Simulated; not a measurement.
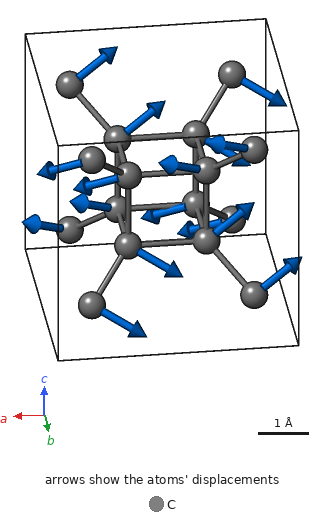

The lowest optical mode of a crystal of C, space group Im-3m (No. 229), at the zone centre. Displacements are drawn as blue arrows; their common scale and sign are arbitrary. The picture is a ball-and-stick view of the conventional cell (2 times the calculation's cell), seen from a free direction. Lengths and directions refer to the drawn axes.

All numbers below come from an electronic-structure code, DFT r2SCAN, scalar-relativistic, plane waves, PAW. (plane-wave cutoff 500 eV; k-point mesh 8 × 8 × 8; occupations gaussian; smearing width 0.05 eV; no spin polarisation)

Frequencies are those without the non-analytic (LO–TO) term.

> Is this crystal at a minimum with respect to the drawn distortion?

Yes: this softest mode has a real frequency, and so have all others here. That speaks for this wave vector alone: the rest of the zone isn't judged here. This is the E_u mode (doubly degenerate; one member of the set is drawn) at 716 cm⁻¹, the lowest optical level, silent by symmetry (neither infrared- nor Raman-active). Atoms of one kind move against one another, with no net shift of their sublattice; the C–C bond lengths don't change to first order, so for these it is a bending, tilting or sliding motion.

Timing: a run of the r2SCAN phonon calculation behind this needed 38 s (wall time) on 2 threads of Arm Neoverse V2, with a peak memory of 0.68 GiB. Command: `dft run input.yaml --threads 2 --pin off --max-ram 5120MiB --backend cpu --events-out ev --progress --plain --runs-dir out`. The host was shared with other jobs. The program was a development build.
